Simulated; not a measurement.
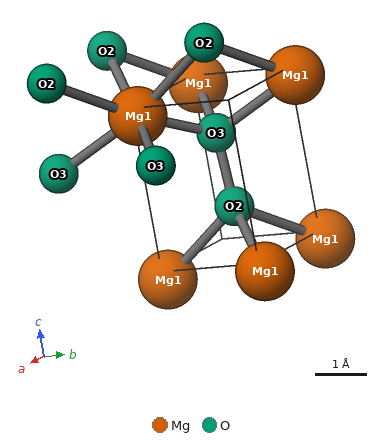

The structure as given in the input (ball-and-stick view of the cell of the calculation, set on other vectors, seen slightly off an axis; bonded neighbours outside the cell are drawn too; atoms are numbered from 1 in the order of the input). Near neighbours in the crystal (not all of them lie inside the picture): Mg has 6 O at 1.86 to 2.36 Å; O has 3 Mg at 1.86 to 2.36 Å and 1 O at 1.49 Å.

# MgO₂: a changed input and its effect

System: MgO₂ (P1, 3 atoms in the cell).
Method of the first run: DFT r2SCAN, scalar-relativistic, plane waves, PAW, no spin polarisation.

The structure derives from a Materials Project entry. Text and figures count atoms from 1; the logs count them from 0 in places.

**Input file, the first run**
```yaml
crystal:
  lattice:
    - [1.604761016, 0.9265092046, 3.4939788749]
    - [-1.604761016, 0.9265092046, 3.4939788749]
    - [0.0, -1.8530184092, 3.4939788749]
  atoms:
    - { symbol: Mg, position: [-0.0813950181, 0.043234131, -0.0190804435] }
    - { symbol: O, position: [0.428786, 0.428786, 0.428786] }
    - { symbol: O, position: [0.571214, 0.571214, 0.571214] }
basis:
  ecutwfc: 500
kpoints:
  mp_grid: { grid: [12, 12, 12] }
hamiltonian:
  xc: r2scan
scf:
  occupations: { method: gaussian, width: 0.05 }
output:
  forces: true
  stress: true
  eigenvalues: true
```

Launched with:
```bash
dft run input.yaml --threads 1 --pin off --max-ram 2560MiB --backend cpu --events-out ev --progress --plain --runs-dir out
```

Hardware: 1 thread of Intel Xeon (Granite Rapids), 32 GiB of memory available, shared host.

**Output, shortened to warnings, some set-up lines, iterations and results (the first run)**
```
Basis set: ecut = 500 eV, 775 PW (Γ), exchange–correlation on 120×120×120 points (64 copies of the dense FFT grid, shifted against one another)
Symmetry: 1 space group operations
k-points: 868 of 1728 (time reversal used)
Initial density: superposition of atomic densities (neutral atoms: chi_scale 0, normalization atom), corrected by the library's trained network
[...]
SCF iter   1: F=—  HF=-3063.322773 eV  |F-HF|=—  |Δ(HF+E_count)|=         —  Δρ=1.12e-2  dr2=1.36e-2  dr2_τ=1.37e-1  ethr=1.77e-3  ⟨swp⟩=5.5  Hψ=71440  notcnv=0
SCF iter   2: F=—  HF=-3063.396119 eV  |F-HF|=—  |Δ(HF+E_count)|=   7.33e-2  Δρ=5.57e-3  dr2=3.42e-3  dr2_τ=3.74e-4  ethr=6.19e-5  ⟨swp⟩=2.0  Hψ=32959  notcnv=0
SCF iter   3: F=—  HF=-3063.397146 eV  |F-HF|=—  |Δ(HF+E_count)|=   1.03e-3  Δρ=3.65e-3  dr2=3.19e-3  dr2_τ=4.44e-4  ethr=1.55e-5  ⟨swp⟩=2.0  Hψ=21708  notcnv=0
SCF iter   4: F=—  HF=-3063.396413 eV  |F-HF|=—  |Δ(HF+E_count)|=   7.32e-4  Δρ=6.62e-4  dr2=4.90e-5  dr2_τ=9.52e-6  ethr=1.45e-5  ⟨swp⟩=2.1  Hψ=18250  notcnv=0
SCF iter   5: F=—  HF=-3063.396421 eV  |F-HF|=—  |Δ(HF+E_count)|=   7.83e-6  Δρ=1.39e-4  dr2=3.88e-6  dr2_τ=5.70e-7  ethr=2.23e-7  ⟨swp⟩=2.1  Hψ=17914  notcnv=0
SCF iter   6: F=—  HF=-3063.396421 eV  |F-HF|=—  |Δ(HF+E_count)|=   1.21e-7  Δρ=5.02e-5  dr2=2.76e-7  dr2_τ=5.31e-8  ethr=1.76e-8  ⟨swp⟩=2.1  Hψ=18366  notcnv=0
SCF iter   7: F=-3063.396422 eV  HF=-3063.396422 eV  |F-HF|=3.98e-9  |Δ(HF+E_count)|=   3.49e-7  Δρ=8.98e-6  dr2=1.23e-8  dr2_τ=1.65e-9  ethr=4.55e-10  ⟨swp⟩=5.3  Hψ=59520  …
SCF 1 converged in 7 iterations: F = -3063.396422 eV  dr2 = 1.23e-8
SCF converged after 7 iterations
Free energy (F): -3063.396422 eV
Harris-Foulkes:  -3063.396422 eV  (|F-HF|=3.98e-9)
Internal energy: -3063.396422 eV  (E = F + TS)
E sigma→0 (E₀):  -3063.396422 eV
Fermi energy:    7.442109 eV
--- Per-component energies (eV) ---
  E_band       = -380.013080
  E_kinetic    = 428.155666
  E_local      = -2164.068100  (includes V_loc(G=0)·N_el)
  E_nonlocal   = 191.053884
  E_hartree    = 757.660571
  E_xc         = -174.057882
  E_vxc        = -251.594744  (∫ρ·V_xc dr)
  E_paw        = -615.236954  (= ΣΔE_a)
  E_vpaw       = -115.500012  (= ΣTr[D̂ρ^β])
  E_aug_tail   = 0.002088  (compensation charges beyond the density's cutoff)
  E_vtau       = 16.617642  (kinetic-family band-sum trace: ∫τ·v_τ [+ j·A + Jᵃ·Aᵃ] dr)
  E_ewald      = -1486.815604
  E_core_change = -0.090090  (= ΣΔE_core)
  E_smearing   = -0.000000  (= −TS)
  E_closure    = 0.000000  (closes the sum)
  Σ components = -3063.396422   (vs F -3063.396422, Δ=0.00e0)
--- Forces (eV/Å), atoms counted from 1 ---
  atom   1  Mg     1.86787041    -0.38780561     1.46498195
  atom   2  O     -0.38051255    -0.13920358    -0.24788148
  atom   3  O     -1.48734107     0.52700149    -1.21703446
  max |Σ_I F_I| component: 6.60e-5 eV/Å
--- Stress (GPa, compression-positive) ---
        2.239030      -5.749846       4.091952
       -5.749842      -0.363759      -2.857556
        4.091985      -2.857554      -4.363123
  P = ⅓ Tr σ = -0.8293 GPa (-8.293 kbar)
```

For the second run the input was changed thus:
```diff
-basis:
-  ecutwfc: 500
-  xc: r2scan
+  xc: pbesol
```

Predict how the results change.

The total energies belong to different methods, so their difference says nothing on which is more stable or more accurate. The gap on the mesh goes from 2.90 to 2.18 eV. The pressure goes from −0.83 to −0.33 GPa. The largest force goes from 2.405 to 2.355 eV/Å. The functional changes from r2SCAN to PBEsol. The number of SCF iterations is the same. The plane waves at Γ go from 775 to 617. On the same kind of shared host the second run took about 0.53 times as long.

**Output, shortened to warnings, some set-up lines, iterations and results (the second run)**
```
Basis set: ecut = 420 eV, 617 PW (Γ), exchange–correlation on 54×54×54 points (8 copies of the dense FFT grid, shifted against one another)
Symmetry: 1 space group operations
k-points: 868 of 1728 (time reversal used)
Initial density: superposition of atomic densities (neutral atoms: chi_scale 0, normalization atom), corrected by the library's trained network
[...]
SCF iter   1: F=—  HF=-3033.353748 eV  |F-HF|=—  |Δ(HF+E_count)|=         —  Δρ=1.27e-2  dr2=4.16e-2  ethr=1.77e-3  ⟨swp⟩=5.4  Hψ=70571  notcnv=0
SCF iter   2: F=—  HF=-3033.342598 eV  |F-HF|=—  |Δ(HF+E_count)|=   1.12e-2  Δρ=4.99e-3  dr2=4.09e-3  ethr=1.89e-4  ⟨swp⟩=2.0  Hψ=27968  notcnv=0
SCF iter   3: F=—  HF=-3033.341459 eV  |F-HF|=—  |Δ(HF+E_count)|=   1.14e-3  Δρ=1.53e-3  dr2=2.53e-4  ethr=1.86e-5  ⟨swp⟩=2.0  Hψ=20644  notcnv=0
SCF iter   4: F=—  HF=-3033.341625 eV  |F-HF|=—  |Δ(HF+E_count)|=   1.66e-4  Δρ=1.13e-3  dr2=2.91e-4  ethr=1.15e-6  ⟨swp⟩=2.0  Hψ=19248  notcnv=0
SCF iter   5: F=—  HF=-3033.341576 eV  |F-HF|=—  |Δ(HF+E_count)|=   4.88e-5  Δρ=1.69e-4  dr2=2.84e-6  ethr=1.15e-6  ⟨swp⟩=2.1  Hψ=16799  notcnv=0
SCF iter   6: F=—  HF=-3033.341588 eV  |F-HF|=—  |Δ(HF+E_count)|=   1.15e-5  Δρ=1.95e-5  dr2=4.76e-8  ethr=4.55e-10  ⟨swp⟩=3.9  Hψ=59380  notcnv=0
SCF iter   7: F=-3033.341588 eV  HF=-3033.341588 eV  |F-HF|=6.69e-9  |Δ(HF+E_count)|=   6.06e-8  Δρ=5.80e-6  dr2=4.20e-9  ethr=2.16e-10  ⟨swp⟩=2.7  Hψ=47519  notcnv=0
SCF 1 converged in 7 iterations: F = -3033.341588 eV  dr2 = 4.20e-9
SCF converged after 7 iterations
Free energy (F): -3033.341588 eV
Harris-Foulkes:  -3033.341588 eV  (|F-HF|=6.69e-9)
Internal energy: -3033.341588 eV  (E = F + TS)
E sigma→0 (E₀):  -3033.341588 eV
Fermi energy:    7.452198 eV
--- Per-component energies (eV) ---
  E_band       = -354.968383
  E_kinetic    = 425.509523
  E_local      = -2158.830630  (includes V_loc(G=0)·N_el)
  E_nonlocal   = 192.868449
  E_hartree    = 752.958199
  E_xc         = -174.523821
  E_vxc        = -224.346681  (∫ρ·V_xc dr)
  E_paw        = -584.642023  (= ΣΔE_a)
  E_vpaw       = -96.090417  (= ΣTr[D̂ρ^β])
  E_aug_tail   = 0.004880  (compensation charges beyond the density's cutoff)
  E_ewald      = -1486.815604
  E_core_change = 0.129438  (= ΣΔE_core)
  E_smearing   = -0.000000  (= −TS)
  E_closure    = -0.000000  (closes the sum)
  Σ components = -3033.341588   (vs F -3033.341588, Δ=0.00e0)
--- Forces (eV/Å), atoms counted from 1 ---
  atom   1  Mg     1.82985823    -0.38352655     1.43214471
  atom   2  O     -0.37490682    -0.13729718    -0.14812082
  atom   3  O     -1.45495169     0.52082622    -1.28403268
  max |Σ_I F_I| component: 8.79e-6 eV/Å
--- Stress (GPa, compression-positive) ---
        3.193113      -5.678755       4.013979
       -5.678754       0.682816      -2.829736
        4.013977      -2.829733      -4.853188
  P = ⅓ Tr σ = -0.3258 GPa (-3.258 kbar)
```

**The two runs side by side**

```tsv
quantity	the first run	the second run
outcome	converged	converged
free energy per atom (eV)	−1021.1321	−1011.1139
gap on the mesh (eV)	2.90	2.18
pressure (GPa)	−0.83	−0.33
largest force (eV/Å)	2.405	2.355
SCF iterations	7	7
irreducible k-points	868	868
plane waves at Γ	775	617
wall time (shared host)	43 s	23 s
```
